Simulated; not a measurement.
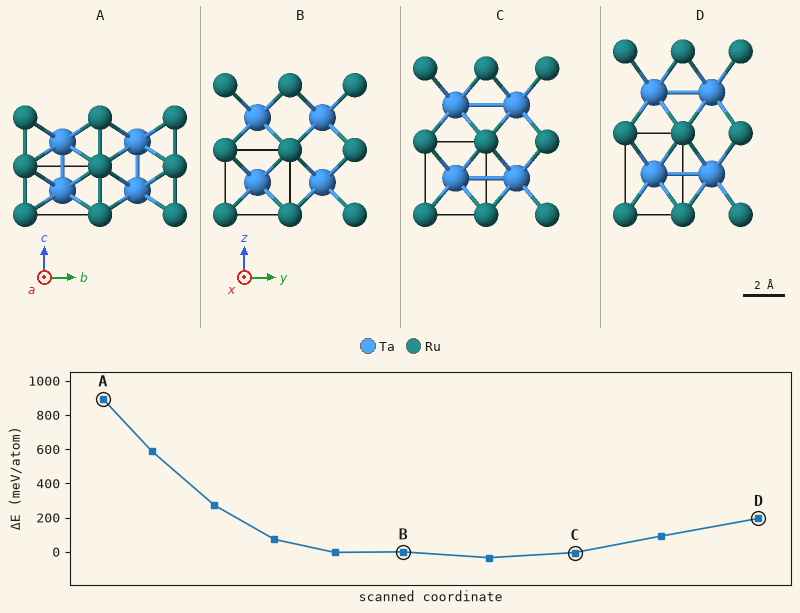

A scan of crystalline TaRu (Pm-3m) along one coordinate. x, y and z are the Cartesian axes of the input. A ball-and-stick model of the cell of the calculation, repeated 3 × 2 × 2 with one cell outlined, seen along the a axis.

Theory: DFT r2SCAN, scalar-relativistic, plane waves, PAW. Settings: plane-wave cutoff 500 eV; k-point mesh 16 × 16 × 16; occupations gaussian; smearing width 0.15 eV; no spin polarisation. Energies (free energies at the smearing named) are counted from the cell as listed in its source, which wasn't relaxed.

### What is being scanned?

The ratio of the cell's length along z to its lengths across, counted as 1 for the reference, is changed at fixed volume (a tetragonal or Bain path), with the atoms kept at their fractional coordinates. In the frames the relative ratio is 0.65 (A), 1.00 (B), 1.20 (C), 1.414 (D). The lowest computed point lies at the relative ratio 1.10 (−34 meV/atom). Further local minima among the points: 0.92 (−3 meV/atom). The unrelaxed reference is under a pressure of −7.6 GPa. The distortion takes the space group from Pm-3m to P4/mmm. At the relative ratio 1.414 the cell of the drawing goes a 3.187 → 2.839 Å, b 3.187 → 2.839 Å, c 3.187 → 4.015 Å.

Timing: 10 of the runs behind this (r2SCAN single point; inputs of 2 atoms) took 11 to 75 s of wall time each (median 46 s), on one thread of Arm Neoverse V2 or Intel Xeon at 2.5 GHz (Skylake/Cascade Lake). Launch command: `dft run input.yaml --threads 1 --pin off --max-ram 2560MiB --backend cpu --events-out ev --progress --plain --runs-dir out`. The hosts were shared, so the times are rough. The program was a development build.
